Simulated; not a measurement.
System: AlCu3.

```cif
data_structure
_symmetry_space_group_name_H-M 'P 1'
_symmetry_Int_Tables_number 1
_cell_length_a 5.0805
_cell_length_b 5.0805
_cell_length_c 4.1298
_cell_angle_alpha 90.000
_cell_angle_beta 90.000
_cell_angle_gamma 120.000
_cell_volume 92.31
loop_
_atom_site_label
_atom_site_type_symbol
_atom_site_fract_x
_atom_site_fract_y
_atom_site_fract_z
_atom_site_occupancy
Al1 Al 0.66667 0.33333 0.25000 1
Al2 Al 0.33333 0.66667 0.75000 1
Cu1 Cu 0.33036 0.16518 0.75000 1
Cu2 Cu 0.83482 0.16518 0.75000 1
Cu3 Cu 0.83482 0.66964 0.75000 1
Cu4 Cu 0.66964 0.83482 0.25000 1
Cu5 Cu 0.16518 0.83482 0.25000 1
Cu6 Cu 0.16518 0.33036 0.25000 1
```

Space group P6₃/mmc; a cell that goes back to a database of computed crystals (as listed there, or changed since), not necessarily the ambient phase; computed without spin polarisation.

The calculation used DFT LDA, scalar-relativistic, plane waves, PAW.

Predict the valence pseudo-density and electron localisation function between the atoms.

Cu–Cu (2.52 Å): ρ at the midpoint is about 0.32 e/Å³; the ELF is about 0.25 at the midpoint: no shared electron pair shows on this line.
Al–Cu (2.54 Å): ρ is about 0.29 e/Å³ halfway; the ELF is about 0.40 at the midpoint.
Cu–Cu (2.56 Å): ρ is about 0.29 e/Å³ halfway; the ELF is about 0.25 at the midpoint (no shared electron pair shows on this line).

Metal or insulator at this level of theory?

It is metallic or semimetallic at this level of theory: no gap opens.

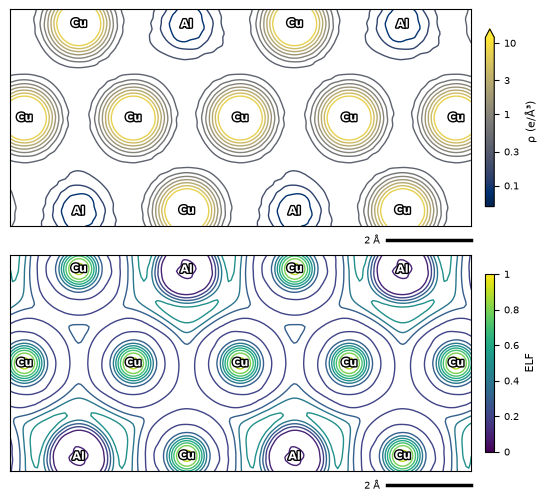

Computed valence pseudo-density and electron localisation function on the (001) plane of the conventional cell, in this order. 

In a PAW calculation such maps are meaningful between the atoms, not at the nuclei.

Time and hardware: a run of the LDA cell relaxation behind this (8 atoms in its input) took 1.9 min (wall time) on 2 threads of Intel Xeon Platinum 8259CL (Skylake/Cascade Lake), with a peak memory of 0.8 GiB. Command: `dft run input.yaml --threads 2 --pin off --max-ram 6144MiB --backend cpu --events-out ev --progress --plain --runs-dir out`. The host was shared with other jobs. The program was a development build.
